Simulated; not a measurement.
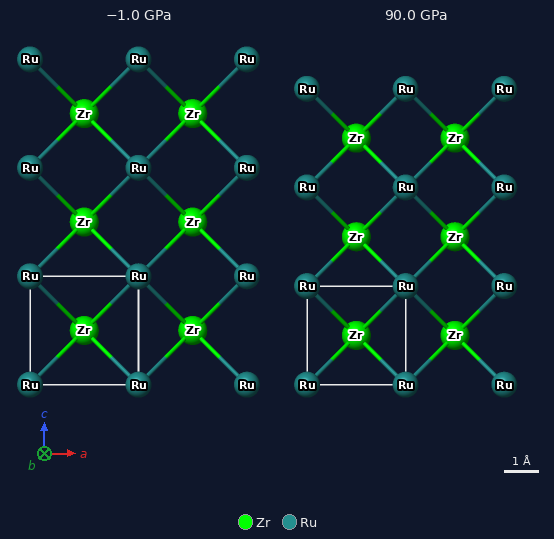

Solid ZrRu (set up in Pm-3m), relaxed (cell and atoms) at several target pressures. The picture shows the first and the last member. The picture is a ball-and-stick view of the cell of the calculation, repeated 2 × 1 × 3 with one cell outlined, seen along the b axis.

Computed with an electronic-structure code: DFT PBE, scalar-relativistic, plane waves, PAW. Set-up: plane-wave cutoff 420 eV; k-point mesh 14 × 14 × 14; occupations gaussian; smearing width 0.1 eV; no spin polarisation; cell and atoms relaxed; force threshold 0.008 eV/Å.

```
pressure (GPa)  volume (Å³/atom)  a (Å)
          −1.0            17.583  3.276
           0.0            17.485  3.270
           1.0            17.391  3.264
           4.0                 ?      ?
          12.0            16.493  3.207
          25.0            15.671  3.153
          50.0            14.509  3.073
          90.0            13.226  2.980
```

Estimate the missing row from the others, and compare with the calculation.

Murnaghan's form V = V₀(1 + B′P/B₀)^(−1/B′), with V₀ = 17.485 Å³ from the row at zero pressure, fits the other rows with B₀ = 186 GPa and B′ = 3.65 (largest miss 0.011 Å³). At 4.0 GPa it gives 17.485 × (1 + 3.65 × 4.0/186)^(−1/3.65) = 17.127 Å³ per atom. The calculation gives 17.118 Å³/atom (a = 3.247 Å). The estimate is 0.009 Å³/atom too high. From the first member to the last: Zr–Zr 3.276 → 2.980 Å, Ru–Zr 2.837 → 2.580 Å.

The whole series:

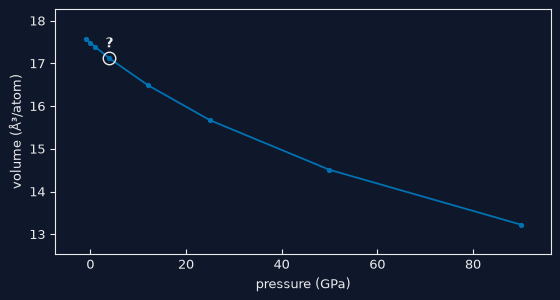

Timing: 8 of the runs behind this (inputs of 2 atoms) took 10 to 20 s of wall time each (median 19 s), on one thread of Intel Xeon 6975P-C (Granite Rapids), where recorded. For example: PBE cell relaxation, 13 s. Launch command of the longest: `dft run input.yaml --threads 1 --pin off --max-ram 1331MiB --backend cpu --events-out ev --progress --plain --runs-dir out`. Some hosts were shared, so the times are rough. The program was a development build.
